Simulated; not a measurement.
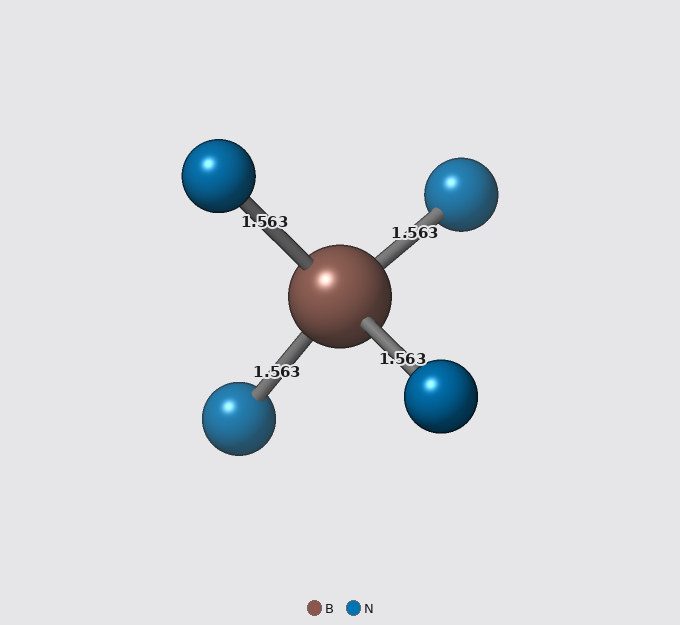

The surroundings of site B1 (at 0.000, 0.000, 0.000) in BN (F-43m), with bond lengths in Å.

Source of the atomic positions: a calculation's input that goes back to an entry of the Crystallography Open Database (an earlier step may have relaxed or displaced it).

```yaml
crystal:
  lattice:
    - [3.60965, 0.00000, 0.00000]
    - [0.00000, 3.60965, 0.00000]
    - [0.00000, 0.00000, 3.60965]
  atoms:
    - { symbol: B, position: [0.00000, 0.00000, 0.00000] }
    - { symbol: N, position: [0.25000, 0.25000, 0.75000] }
    - { symbol: B, position: [0.00000, 0.50000, 0.50000] }
    - { symbol: N, position: [0.25000, 0.75000, 0.25000] }
    - { symbol: B, position: [0.50000, 0.00000, 0.50000] }
    - { symbol: N, position: [0.75000, 0.25000, 0.25000] }
    - { symbol: B, position: [0.50000, 0.50000, 0.00000] }
    - { symbol: N, position: [0.75000, 0.75000, 0.75000] }
```

Bond valence s = exp((R0 − d)/b), R0 fitted to published crystal structures with b = 0.37 Å; R0 in Å: B3+–N 1.483.

### Calculate the bond-valence sum of B1 from the bonds drawn.

4 × 0.806 = 3.22 v.u., against a formal valence of 3: overbonded (bonds short for this ion) by 0.22.

### And over the whole structure?

```json
{"site": "B1", "x, y, z": "0.000, 0.000, 0.000", "formal valence": "+3", "bond-valence sum": "3.44", "difference": "0.44"}
{"site": "N1", "x, y, z": "0.250, 0.250, 0.750", "formal valence": "−3", "bond-valence sum": "3.44", "difference": "0.44"}
```

These sums include all anions within 5 Å. The global instability index (root mean square of the differences over all atoms) is 0.44 v.u.: above 0.2, which by the usual rule of thumb marks a strained structure, or a parameter that doesn't suit the bond. The cell was not relaxed for this table, and a volume that is off by a few per cent shifts all sums together.

The PBE single point behind this (2 atoms in its input) took 0.92 s (wall time) on 4 threads of Arm Neoverse N1, with a peak memory of 0.26 GiB. The command was `dft run input.yaml --threads 4 --pin off --max-ram 5529MiB --backend cpu --events-out ev --progress --plain --runs-dir out`. The host was shared, so the time is rough. The program was a development build.
